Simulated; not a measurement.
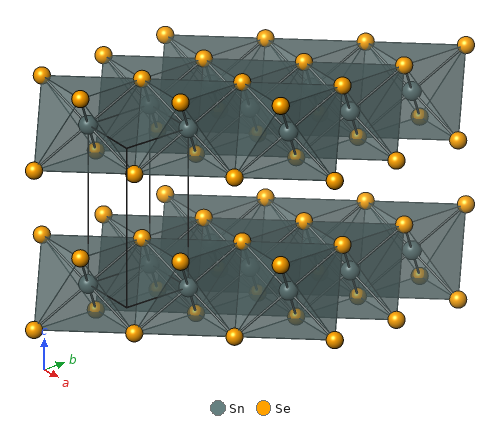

Polyhedra are drawn about Sn (bonds: Se–Sn below 3.1 Å); other atoms are plain spheres.

The compound is SnSe2 (space group P-3m1, No. 164), taken as a calculation's input that goes back to an entry of the Crystallography Open Database (an earlier step may have relaxed or displaced it).

Question: What figure surrounds each Sn atom, and what does it share with the other drawn polyhedra?

Answer: Sn: SnSe6 octahedron, sharing edges with six neighbours.

Question: How do these polyhedra hang together as a whole?

Answer: They form layers of edge-sharing octahedra parallel to (001).

Cost: the HSE06 single point behind this (3 atoms in its input) took 16 s (wall time) on 4 threads of Arm Neoverse V1. The host was shared, and the program was a development build.
